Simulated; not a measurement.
# CuSbSe2: further runs on the relaxed cell, part 2 of 2

The task, for CuSbSe2: repeat the electronic structure at other levels of theory.

DFT PBE+D3(BJ), scalar-relativistic, plane waves, PAW. Earlier steps stand in the parts before. Steps at another level of theory say so in their titles or inputs.

**3. The same geometry with PBE+D3(BJ) with spin-orbit coupling**

File input.yaml:

```yaml
crystal:
  lattice:
    - [6.3251210578, 0.0, 0.0]
    - [0.0, 3.9720163857, 0.0]
    - [0.0, 0.0, 14.710231154]
  atoms:
    - { symbol: Cu, position: [0.2460204548, 0.75, 0.6710038945] }
    - { symbol: Cu, position: [0.7539795452, 0.25, 0.3289961055] }
    - { symbol: Cu, position: [0.7460204548, 0.75, 0.8289961055] }
    - { symbol: Cu, position: [0.2539795452, 0.25, 0.1710038945] }
    - { symbol: Sb, position: [0.2811550097, 0.75, 0.4462518183] }
    - { symbol: Sb, position: [0.2188449903, 0.25, 0.9462518183] }
    - { symbol: Sb, position: [0.7811550097, 0.75, 0.0537481817] }
    - { symbol: Sb, position: [0.7188449903, 0.25, 0.5537481817] }
    - { symbol: Se, position: [0.8779666234, 0.25, 0.1749182139] }
    - { symbol: Se, position: [0.8773550713, 0.75, 0.4040719841] }
    - { symbol: Se, position: [0.1220333766, 0.75, 0.8250817861] }
    - { symbol: Se, position: [0.3779666234, 0.25, 0.3250817861] }
    - { symbol: Se, position: [0.3773550713, 0.75, 0.0959280159] }
    - { symbol: Se, position: [0.1226449287, 0.25, 0.5959280159] }
    - { symbol: Se, position: [0.6226449287, 0.25, 0.9040719841] }
    - { symbol: Se, position: [0.6220333766, 0.75, 0.6749182139] }
basis:
  ecutwfc: 420
kpoints:
  mp_grid: { grid: [6, 10, 4] }
  band_path:
    path:
      - [[0.0, 0.0, 0.0], [0.5, 0.0, 0.0], [0.5, 0.5, 0.0], [0.0, 0.5, 0.0], [0.0, 0.0, 0.0], [0.0, 0.0, 0.5], [0.5, 0.0, 0.5], [0.5, 0.5, 0.5], [0.0, 0.5, 0.5], [0.0, 0.0, 0.5]]
      - [[0.5, 0.0, 0.0], [0.5, 0.0, 0.5]]
      - [[0.0, 0.5, 0.0], [0.0, 0.5, 0.5]]
      - [[0.5, 0.5, 0.0], [0.5, 0.5, 0.5]]
    npoints: 10
hamiltonian:
  xc: pbe
  dispersion: d3bj
scf:
  occupations: { method: gaussian, width: 0.02 }
output:
  forces: true
  stress: true
  eigenvalues: true
  populations: true
  dos: { projected: true, de: 0.02 }
  bader: false
  write_density: true
  write_potential: true
  elf: true
  volumetric_format: npy
magnetization:
  noncollinear: true
  spin_orbit: true
```

The run is started by

```sh
$ dft run input.yaml --threads 8 --pin off --max-ram 22528MiB --backend cpu --events-out ev --progress --plain --runs-dir out
```

The program printed:

```text
Warning: RAYON_NUM_THREADS=8 ignored (pool sized by the plan → 8); use --threads N
Engine: dft, x86_64-unknown-linux-gnu
Pseudopotentials: kind: paw_fr
Pseudopotential: Cu, paw_fr, valence charge 19, recommended cutoff 420 eV (normal), Cu.paw#standard-fr
Pseudopotential: Sb, paw_fr, valence charge 15, recommended cutoff 420 eV (normal), Sb.paw#standard-fr
Pseudopotential: Se, paw_fr, valence charge 16, recommended cutoff 420 eV (normal), Se.paw#standard-fr
Functional definition: PBE
  parameter kappa = 0.804
  parameter beta = 0.06672455060314922
  exchange = pbe_x(kappa = kappa, mu = beta*pi^2/3)
  correlation = pbe_c(beta = beta)
non-collinear run that drives no moment, with spin-orbit: no starting moment large enough to seed its density (crystal.atoms[].spin), no starting occupations that ask for one, no magnetisation constraint and no magnetic field, so the semilocal B_xc is pinned to zero
Crystal: 16 atoms, lattice volume = 369.572 Å³
Basis set: ecut = 420 eV, 7237 PW (Γ), exchange–correlation on 90×54×200 points (8 copies of the dense FFT grid, shifted against one another)
Bands: 318, of which v1, the nominal top of the filled ones, is band 264 counted from 1 (263 counted from 0)
Symmetry: 8 space group operations + 8 with time reversal
Magnetic group: BNS 62.442 (UNI 540), of the structure as read, at distance tolerance 7.2e-5 Å
k-points: 72 of 240
Projection manifold: j_resolved (fully-relativistic pseudo-atomic orbitals)
Non-local potential: Cu, projectors of the file, l = 0: 3, l = 1: 4, l = 2: 6, l = 3: 2
Non-local potential: Sb, projectors of the file, l = 0: 2, l = 1: 4, l = 2: 4, l = 3: 4
Non-local potential: Se, projectors of the file, l = 0: 2, l = 1: 4, l = 2: 6, l = 3: 2
PAW form: soft (Blöchl's): semilocal exchange-correlation on the pseudo side does not see the compensation charge
PAW one-centre angular grid: Cu, 590 points (default); XC on 64 Gauss nodes
PAW one-centre angular grid: Sb, 590 points (default); XC on 96 Gauss nodes
PAW one-centre angular grid: Se, 590 points (default); XC on 96 Gauss nodes
Initial density: superposition of atomic densities (chi_scale 0.1, normalization cell, long waves kept (reshape's long-wave potential 0.03 eV rms))
Initial wavefunctions: pseudopotential atomic-orbital guess
Functional: x = pbe(κ = 0.804, μ = 0.2195149727645171), c = pbe(β = 0.06672455060314922)
SCF iter   1: F=—  HF=-96215.470540 eV  |F-HF|=—  |Δ(HF+E_count)|=         —  Δρ=4.51e-2  dr2=9.68e0  dr2_m=0.00e0 (ungated)  ethr=3.10e-3  |M|=0.00e0 ∫|m|=0.00e0 μB  |m|>n=0.0e0 m-floor=0.0e0 τ_xc=0.0e0  β_m=0.30  ⟨swp⟩=6.1  Hψ=48947  notcnv=0  defer=2166
preconditioner: auto → Resta (q_TF=auto, 2.580 Å⁻¹)  ε∞=5.6  [insulator: Δε(μ)=0.651 eV  Ē_g=9.525 eV  σ=0.020 eV  W_gap=1.00  n_scr=114 (ndim 8)  ℏωp=20.4 eV  f_vac=0.042  D(μ)=0.00/eV (n_scr^D=0)  ε∞_Penn≈5.6]
spin=Noncollinear: Resta preconditioning applied to the charge; magnetization (m_x, m_y, m_z) channels mix plain (no charge-response kernel on spin).
SCF iter   2: F=—  HF=-96213.870221 eV  |F-HF|=—  |Δ(HF+E_count)|=    1.60e0  Δρ=2.50e-2  dr2=2.39e0  dr2_m=0.00e0 (ungated)  ethr=3.10e-3  |M|=0.00e0 ∫|m|=0.00e0 μB  |m|>n=0.0e0 m-floor=0.0e0 τ_xc=0.0e0  β_m=0.34  ⟨swp⟩=2.0  Hψ=15424  notcnv=0  defer=3418
SCF iter   3: F=—  HF=-96213.480622 eV  |F-HF|=—  |Δ(HF+E_count)|=   3.90e-1  Δρ=1.60e-2  dr2=1.23e0  dr2_m=0.00e0 (ungated)  ethr=9.05e-4  |M|=0.00e0 ∫|m|=0.00e0 μB  |m|>n=0.0e0 m-floor=0.0e0 τ_xc=0.0e0  β_m=0.46  ⟨swp⟩=2.0  Hψ=15593  notcnv=0  defer=3424
SCF iter   4: F=—  HF=-96213.320317 eV  |F-HF|=—  |Δ(HF+E_count)|=   1.60e-1  Δρ=1.23e-2  dr2=3.64e-1  dr2_m=0.00e0 (ungated)  ethr=4.65e-4  |M|=0.00e0 ∫|m|=0.00e0 μB  |m|>n=0.0e0 m-floor=0.0e0 τ_xc=0.0e0  β_m=0.73  ⟨swp⟩=2.7  Hψ=13607  notcnv=0  defer=3424
SCF iter   5: F=—  HF=-96213.306565 eV  |F-HF|=—  |Δ(HF+E_count)|=   1.38e-2  Δρ=4.57e-3  dr2=1.05e-1  dr2_m=0.00e0 (ungated)  ethr=1.38e-4  |M|=0.00e0 ∫|m|=0.00e0 μB  |m|>n=0.0e0 m-floor=0.0e0 τ_xc=0.0e0  β_m=0.62  ⟨swp⟩=2.0  Hψ=15616  notcnv=0  defer=3430
SCF iter   6: F=—  HF=-96213.297412 eV  |F-HF|=—  |Δ(HF+E_count)|=   9.15e-3  Δρ=3.72e-3  dr2=4.71e-2  dr2_m=0.00e0 (ungated)  ethr=3.99e-5  |M|=0.00e0 ∫|m|=0.00e0 μB  |m|>n=0.0e0 m-floor=0.0e0 τ_xc=0.0e0  β_m=0.81  ⟨swp⟩=2.4  Hψ=14732  notcnv=0  defer=3430
SCF iter   7: F=—  HF=-96213.293801 eV  |F-HF|=—  |Δ(HF+E_count)|=   3.61e-3  Δρ=3.45e-4  dr2=6.64e-4  dr2_m=0.00e0 (ungated)  ethr=1.78e-5  |M|=0.00e0 ∫|m|=0.00e0 μB  |m|>n=0.0e0 m-floor=0.0e0 τ_xc=0.0e0  β_m=0.81  ⟨swp⟩=2.1  Hψ=13101  notcnv=0  defer=3430
SCF iter   8: F=—  HF=-96213.294035 eV  |F-HF|=—  |Δ(HF+E_count)|=   2.34e-4  Δρ=3.73e-4  dr2=4.39e-4  dr2_m=0.00e0 (ungated)  ethr=2.51e-7  |M|=0.00e0 ∫|m|=0.00e0 μB  |m|>n=0.0e0 m-floor=0.0e0 τ_xc=0.0e0  β_m=0.84  ⟨swp⟩=2.0  Hψ=18085  notcnv=0  defer=3430
SCF iter   9: F=—  HF=-96213.294095 eV  |F-HF|=—  |Δ(HF+E_count)|=   6.05e-5  Δρ=8.34e-5  dr2=2.71e-5  dr2_m=0.00e0 (ungated)  ethr=1.66e-7  |M|=0.00e0 ∫|m|=0.00e0 μB  |m|>n=0.0e0 m-floor=0.0e0 τ_xc=0.0e0  β_m=0.91  ⟨swp⟩=2.0  Hψ=12898  notcnv=0  defer=3430
SCF iter  10: F=—  HF=-96213.294047 eV  |F-HF|=—  |Δ(HF+E_count)|=   4.80e-5  Δρ=1.95e-5  dr2=2.87e-6  dr2_m=0.00e0 (ungated)  ethr=1.03e-8  |M|=0.00e0 ∫|m|=0.00e0 μB  |m|>n=0.0e0 m-floor=0.0e0 τ_xc=0.0e0  β_m=0.79  ⟨swp⟩=2.0  Hψ=18310  notcnv=0  defer=3430
SCF iter  11: F=—  HF=-96213.294048 eV  |F-HF|=—  |Δ(HF+E_count)|=   7.18e-7  Δρ=2.41e-5  dr2=1.57e-6  dr2_m=0.00e0 (ungated)  ethr=1.09e-9  |M|=0.00e0 ∫|m|=0.00e0 μB  |m|>n=0.0e0 m-floor=0.0e0 τ_xc=0.0e0  β_m=0.73  ⟨swp⟩=2.0  Hψ=18085  notcnv=0  defer=3430
SCF iter  12: F=—  HF=-96213.294048 eV  |F-HF|=—  |Δ(HF+E_count)|=   4.23e-7  Δρ=2.16e-5  dr2=1.33e-6  dr2_m=0.00e0 (ungated)  ethr=5.96e-10  |M|=0.00e0 ∫|m|=0.00e0 μB  |m|>n=0.0e0 m-floor=0.0e0 τ_xc=0.0e0  β_m=0.66  ⟨swp⟩=2.0  Hψ=19237  notcnv=0  defer=3430
SCF iter  13: F=—  HF=-96213.294048 eV  |F-HF|=—  |Δ(HF+E_count)|=   4.02e-9  Δρ=7.51e-6  dr2=1.80e-7  dr2_m=0.00e0 (ungated)  ethr=5.03e-10  |M|=0.00e0 ∫|m|=0.00e0 μB  |m|>n=0.0e0 m-floor=0.0e0 τ_xc=0.0e0  β_m=0.83  ⟨swp⟩=2.0  Hψ=12195  notcnv=0  defer=3430
SCF iter  14: F=-96213.294048 eV  HF=-96213.294048 eV  |F-HF|=5.20e-9  |Δ(HF+E_count)|=   4.41e-8  Δρ=1.96e-6  dr2=1.39e-8  dr2_m=0.00e0 (ungated)  ethr=3.79e-11  |M|=0.00e0 ∫|m|=0.00e0 μB  |m|>n=0.0e0 m-floor=0.0e0 τ_xc=0.0e0  ⟨swp⟩=16.5  Hψ=91860  notcnv=0
SCF 1 converged in 14 iterations: F = -96213.294048 eV  dr2 = 1.39e-8
NSCF: frozen V_eff on 124 k-points
SCF converged after 14 iterations
Magnetization: |M| = 0.0000 μB,  M = (+0.0000, +0.0000, +0.0000) μB
Absolute magnetization: 0.0000 μB (∫|m|)
  site 0: m = (+0.0000, +0.0000, +0.0000) μB, |m| = 0.0000 μB  (R = 0.98 Å)
  site 1: m = (+0.0000, +0.0000, +0.0000) μB, |m| = 0.0000 μB  (R = 0.98 Å)
  site 2: m = (+0.0000, +0.0000, +0.0000) μB, |m| = 0.0000 μB  (R = 0.98 Å)
  site 3: m = (+0.0000, +0.0000, +0.0000) μB, |m| = 0.0000 μB  (R = 0.98 Å)
  site 4: m = (+0.0000, +0.0000, +0.0000) μB, |m| = 0.0000 μB  (R = 1.08 Å)
  site 5: m = (+0.0000, +0.0000, +0.0000) μB, |m| = 0.0000 μB  (R = 1.08 Å)
  site 6: m = (+0.0000, +0.0000, +0.0000) μB, |m| = 0.0000 μB  (R = 1.08 Å)
  site 7: m = (+0.0000, +0.0000, +0.0000) μB, |m| = 0.0000 μB  (R = 1.08 Å)
  site 8: m = (+0.0000, +0.0000, +0.0000) μB, |m| = 0.0000 μB  (R = 0.98 Å)
  site 9: m = (+0.0000, +0.0000, +0.0000) μB, |m| = 0.0000 μB  (R = 0.99 Å)
  site 10: m = (+0.0000, +0.0000, +0.0000) μB, |m| = 0.0000 μB  (R = 0.98 Å)
  site 11: m = (+0.0000, +0.0000, +0.0000) μB, |m| = 0.0000 μB  (R = 0.98 Å)
  site 12: m = (+0.0000, +0.0000, +0.0000) μB, |m| = 0.0000 μB  (R = 0.99 Å)
  site 13: m = (+0.0000, +0.0000, +0.0000) μB, |m| = 0.0000 μB  (R = 0.99 Å)
  site 14: m = (+0.0000, +0.0000, +0.0000) μB, |m| = 0.0000 μB  (R = 0.99 Å)
  site 15: m = (+0.0000, +0.0000, +0.0000) μB, |m| = 0.0000 μB  (R = 0.98 Å)
Free energy (F): -96213.294048 eV
Harris-Foulkes:  -96213.294048 eV  (|F-HF|=5.20e-9)
Internal energy: -96213.294048 eV  (E = F + TS)
E sigma→0 (E₀):  -96213.294048 eV
Fermi energy:    10.028057 eV
--- Per-component energies (eV) ---
  E_band       = -5524.233348
  E_kinetic    = 2978.282980
  E_local      = -47829.714348  (includes V_loc(G=0)·N_el)
  E_nonlocal   = -1726.976347
  E_hartree    = 22379.070114
  E_xc         = -1744.220298
  E_vxc        = -1630.258945  (∫ρ·V_xc dr)
  E_paw        = -40279.288208  (= ΣΔE_a)
  E_vpaw       = -2073.684831  (= ΣTr[D̂ρ^β])
  E_aug_tail   = -0.003559  (compensation charges beyond the density's cutoff)
  E_ewald      = -29983.918279
  E_disp       = -6.526104  (pairwise vdW)
  E_smearing   = -0.000000  (= −TS)
  E_closure    = -0.000000  (closes the sum)
  Σ components = -96213.294048   (vs F -96213.294048, Δ=0.00e0)
--- Forces (eV/Å), atoms counted from 1 ---
  atom   1  Cu    -0.00348030    -0.00000000     0.00435883
  atom   2  Cu     0.00348030     0.00000000    -0.00435883
  atom   3  Cu    -0.00348030    -0.00000000    -0.00435883
  atom   4  Cu     0.00348030     0.00000000     0.00435883
  atom   5  Sb     0.00260136     0.00000000    -0.00378328
  atom   6  Sb    -0.00260136    -0.00000000    -0.00378328
  atom   7  Sb     0.00260136     0.00000000     0.00378328
  atom   8  Sb    -0.00260136    -0.00000000     0.00378328
  atom   9  Se     0.00672075    -0.00000000     0.01344792
  atom  10  Se    -0.00298163    -0.00000000    -0.01240128
  atom  11  Se    -0.00672075     0.00000000    -0.01344792
  atom  12  Se     0.00672075    -0.00000000    -0.01344792
  atom  13  Se    -0.00298163    -0.00000000     0.01240128
  atom  14  Se     0.00298163     0.00000000     0.01240128
  atom  15  Se     0.00298163     0.00000000    -0.01240128
  atom  16  Se    -0.00672075     0.00000000     0.01344792
  max |Σ_I F_I| component: 1.73e-18 eV/Å
--- Stress (GPa, compression-positive) ---
        0.031741       0.000000      -0.000000
        0.000000       0.070608       0.000000
       -0.000000       0.000000       0.066725
  P = ⅓ Tr σ = 0.0564 GPa (0.564 kbar)
--- Band table (eV; the first three rows and the last of 72) ---
[... 4 lines left out ...]
--- Löwdin populations: 16 sites ---
  site symbol       q [e]
     0     Cu     18.4124
     1     Cu     18.4124
     2     Cu     18.4124
     3     Cu     18.4124
     4     Sb     14.4713
     5     Sb     14.4713
     6     Sb     14.4713
     7     Sb     14.4713
     8     Se     16.3958
     9     Se     16.4503
    10     Se     16.3958
    11     Se     16.3958
    12     Se     16.4503
    13     Se     16.4503
    14     Se     16.4503
    15     Se     16.3958
  spilling = 0.004095 (of n_electrons = 264.000000)
```

Run time: 16 min. Hardware: 8 threads of Intel Xeon Platinum 8488C (Sapphire Rapids), shared host; peak memory 20 GiB.

Site by site:

| atom | Löwdin electrons |
| --- | --- |
| Cu1 | 18.41 |
| Cu2 | 18.41 |
| Cu3 | 18.41 |
| Cu4 | 18.41 |
| Sb5 | 14.47 |
| Sb6 | 14.47 |
| Sb7 | 14.47 |
| Sb8 | 14.47 |
| Se9 | 16.40 |
| Se10 | 16.45 |
| Se11 | 16.40 |
| Se12 | 16.40 |
| Se13 | 16.45 |
| Se14 | 16.45 |
| Se15 | 16.45 |
| Se16 | 16.40 |

The Löwdin counts miss 1.08 of the 264 electrons, which the atomic orbitals do not span, so they are no charges.

From bands.tsv, the levels nearest the gap at the path's corners, in eV from the valence-band top:

```tsv
point	band 261	band 262	band 263	band 264	band 265	band 266	band 267	band 268
Γ	-0.17	-0.17	-0.03	-0.03	0.74	0.74	0.89	0.89
X	-0.33	-0.33	-0.33	-0.33	0.70	0.70	0.70	0.70
S	-0.90	-0.90	-0.90	-0.90	0.55	0.55	0.55	0.55
Y	-0.80	-0.80	-0.80	-0.80	1.47	1.47	1.47	1.47
Γ	-0.17	-0.17	-0.03	-0.03	0.74	0.74	0.89	0.89
Z	0.00	0.00	0.00	0.00	0.82	0.82	0.82	0.82
U	-0.31	-0.31	-0.31	-0.31	0.68	0.68	0.68	0.68
R	-0.87	-0.87	-0.87	-0.87	0.41	0.41	0.41	0.41
T	-0.80	-0.80	-0.80	-0.80	1.36	1.36	1.36	1.36
Z	0.00	0.00	0.00	0.00	0.82	0.82	0.82	0.82
X	-0.33	-0.33	-0.33	-0.33	0.70	0.70	0.70	0.70
U	-0.31	-0.31	-0.31	-0.31	0.68	0.68	0.68	0.68
Y	-0.80	-0.80	-0.80	-0.80	1.47	1.47	1.47	1.47
T	-0.80	-0.80	-0.80	-0.80	1.36	1.36	1.36	1.36
S	-0.90	-0.90	-0.90	-0.90	0.55	0.55	0.55	0.55
R	-0.87	-0.87	-0.87	-0.87	0.41	0.41	0.41	0.41
```

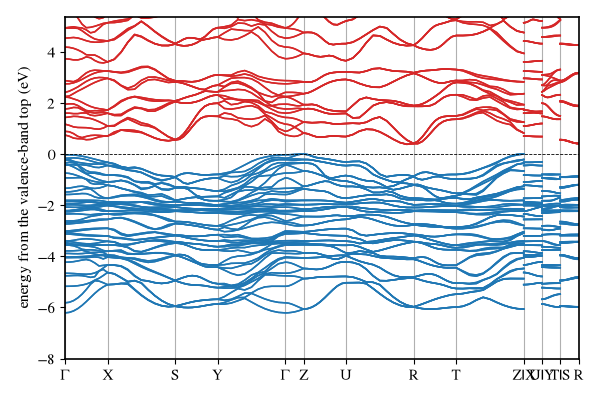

Bands along the path; filled bands blue, empty bands red. Deeper bands lie below the window drawn.

States per cell in windows of 1 eV, from dos.tsv and pdos.tsv (zero at the valence-band top):

```csv
from,to,total,Cu 3d,Sb 5p,Se 4p
-8,-7,0.00,0.00,0.00,0.00
-7,-6,0.35,0.01,0.09,0.21
-6,-5,7.93,0.35,1.96,4.75
-5,-4,12.46,1.66,2.49,7.42
-4,-3,19.23,7.18,1.62,9.63
-3,-2,19.01,14.14,0.90,3.11
-2,-1,18.90,11.56,1.55,4.67
-1,0,10.12,3.96,0.58,4.94
0,1,2.58,0.15,1.09,0.89
1,2,8.86,0.23,4.35,2.88
2,3,9.43,0.20,4.78,2.99
3,4,3.66,0.06,1.63,1.10
4,5,6.53,0.04,0.32,0.81
5,6,8.00,0.03,0.26,0.74
```

A further 176 or so states lie below the table's range.

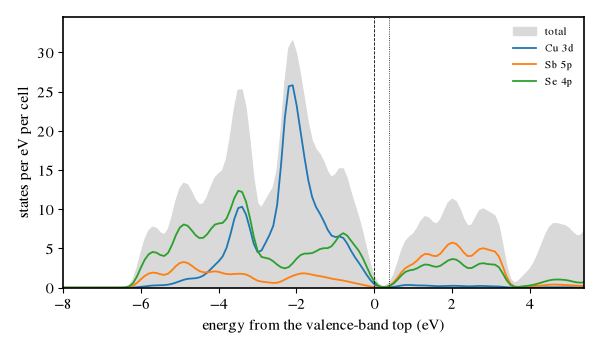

Total and projected density of states, smoothed over about 0.40 eV. The dotted line marks the lowest empty level found on the path.

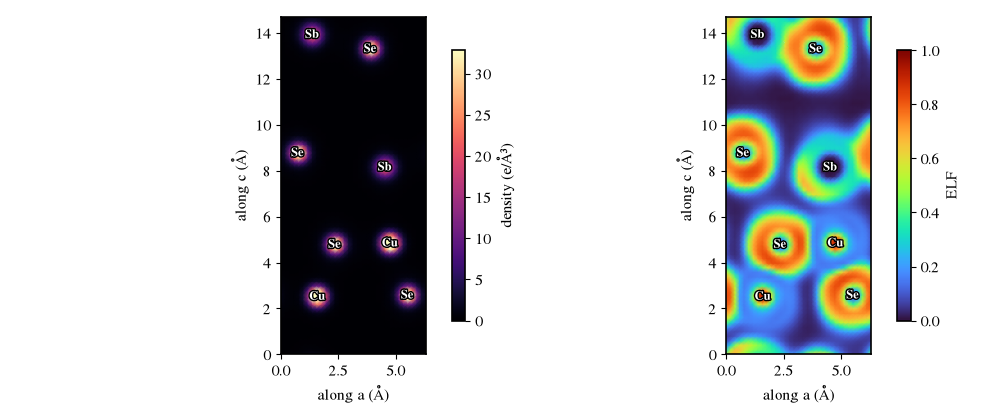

Density (left) and ELF (right) in a lattice plane of the grid's cell (edges 6.33 and 14.71 Å, at 0.250 of the third edge), which holds Cu and Sb and Se. Only atoms in the plane are labelled; the density scale stops at 32.83 e/Å³. Both are smooth fields of the valence electrons: close to the nuclei they are not physical.

Outside the cores ELF peaks at 0.84 beside Se, off the lines to its neighbours, 0.8 Å from Se; 0.83 on the Se–Cu line, 0.9 Å from Se; 0.79 in the shell around Se, 0.8 Å from Se.

**4. The levels side by side**

| level | gap (eV) | pressure (GPa) | CPU time | against the first |
| --- | --- | --- | --- | --- |
| PBE+D3(BJ) | 0.41 | 0.0 | 15 min | × 1 |
| r2SCAN | 0.61 | 1.2 | 23 min | × 1.5 |
| PBE+D3(BJ) with spin-orbit coupling | 0.38 | 0.1 | 2.1 h | × 8.4 |

All at the geometry relaxed with the first. The spin-orbit run may use another mesh or path, so its gap and time are not quite like for like.

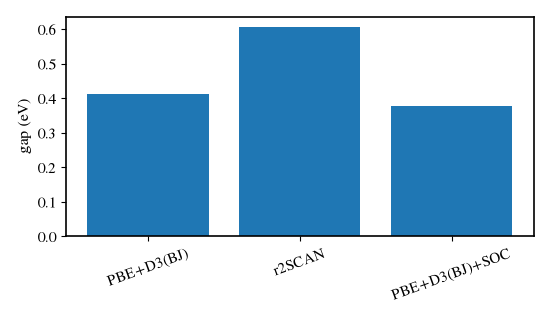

The gap at each level.

**5. Outcome**

The summary covers parts 1 to 2.

```
                                 quantity                          value
                             gap (r2SCAN)  0.61 eV, indirect on the path
gap (PBE+D3(BJ) with spin-orbit coupling)  0.38 eV, indirect on the path
```

The gap runs from 0.38 eV with PBE+D3(BJ) with spin-orbit coupling to 0.61 eV with r2SCAN. Spin-orbit coupling moves it by -0.03 eV. At this fixed cell r2SCAN gives 1.2 GPa, so it would relax to a larger volume. PBE+D3(BJ) with spin-orbit coupling cost 8.4 times the CPU time of PBE+D3(BJ) on a shared host. Only the runs so marked include spin-orbit coupling; the others lack it, which matters for elements this heavy.
